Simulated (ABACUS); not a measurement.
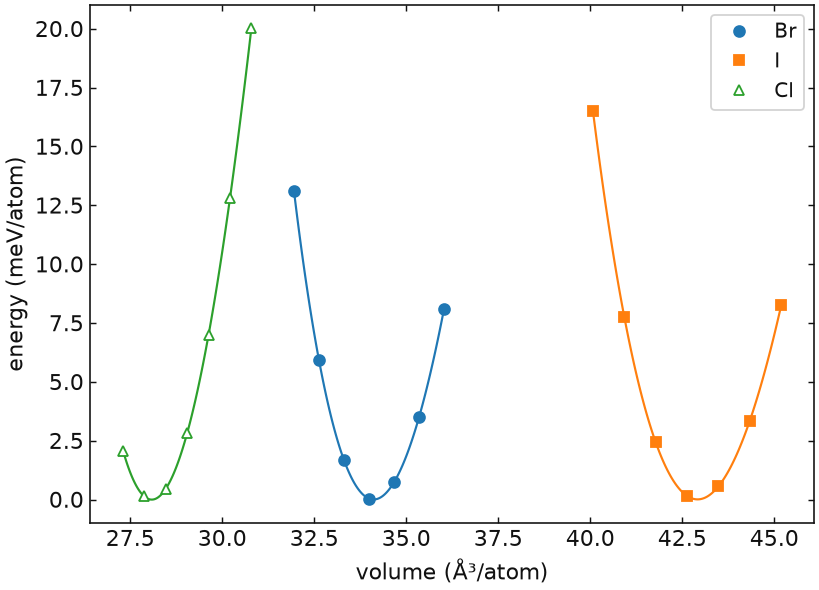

Plotted: energy against volume, with one curve for each element, for Br, Cl and I (all in space group Cmce (No. 64)).

Method: DFT in plane waves or numerical atomic orbitals with pseudopotentials, no spin polarisation; energies at scaled volumes of the given cell, shape and fractions fixed, counted from the fit's minimum, third-order Birch-Murnaghan fit (ABACUS 3.10.1). Level: PBEsol.

occupations Fermi–Dirac; smearing width 0.05 eV; potentials PseudoDojo NC SR 0.4.1 PBEsol standard.

Settings that differ: Br: density cutoff 2560 eV, wave cutoff 639 eV, k mesh 7×7×3; I: density cutoff 3860 eV, wave cutoff 966 eV, k mesh 7×7×3; Cl: density cutoff 3160 eV, wave cutoff 789 eV, k mesh 7×7×4.

Question: Order the curves by fitted equilibrium volume, smallest first.

Answer: Cl 28.084, Br 34.113, I 42.915 Å³/atom.

Question: Order the curves by fitted bulk modulus, smallest first.

Answer: I 24.4, Br 26.9, Cl 29.2 GPa.

Caveats: the atomic fractions, and in a volume scan the shape, are frozen while scaling, which makes layered, chain and framework solids too stiff.

Time and hardware: 24 timed runs behind this (PBEsol equation of state; inputs of 4 atoms) needed 8.8 s to 2.9 min of wall time each (median 22 s), on 4 MPI ranks of Intel Xeon 6975P-C (Granite Rapids) or Intel Xeon Platinum 8488C (Sapphire Rapids). Launch command: `OMP_NUM_THREADS=1 mpirun -np 4 abacus > log`. The hosts were shared with other jobs.
